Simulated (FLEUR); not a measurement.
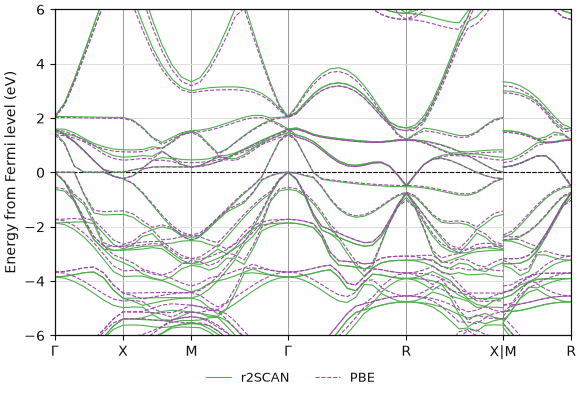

Band structures of TiPt3, space group Pm-3m (No. 221), 4 atoms in the cell (cubic a = 3.897 Å), by two methods on the same cell. Each is counted from its own Fermi level.

Question: What changes from one method to the other?

Answer: Both give a metal. Levels within 1 eV of the Fermi level in either run differ by 0.04 eV on average and by 0.11 eV at most (at X). Filled levels 1 to 5 eV under it lie 0.16 eV deeper on average in r2SCAN than in PBE.

Settings. r2SCAN: all-electron, no spin polarisation, no spin-orbit coupling, 7×7×7 k mesh, Fermi-Dirac smearing of 0.05 eV (FLEUR MaX-R8.1 (later development tree)). PBE: all-electron, no spin polarisation, no spin-orbit coupling, 7×7×7 k mesh, Fermi-Dirac smearing of 0.05 eV (FLEUR MaX-R8.1 (later development tree)).

Bands are joined in order of energy. Spin-orbit coupling is left out, which matters for Pt. r2SCAN: the meta-GGA is that of a development version, with a GGA for the radial functions and cores and without core tails.

Wall time of the runs with 4 atoms in the input: PBE band structure, 1.8 min on one thread of Arm Neoverse V1; r2SCAN band structure, 2 min on one thread of Arm Neoverse V2. The times give a sense of scale, and aren't a controlled comparison. The hosts were shared with other jobs, which can slow a run.
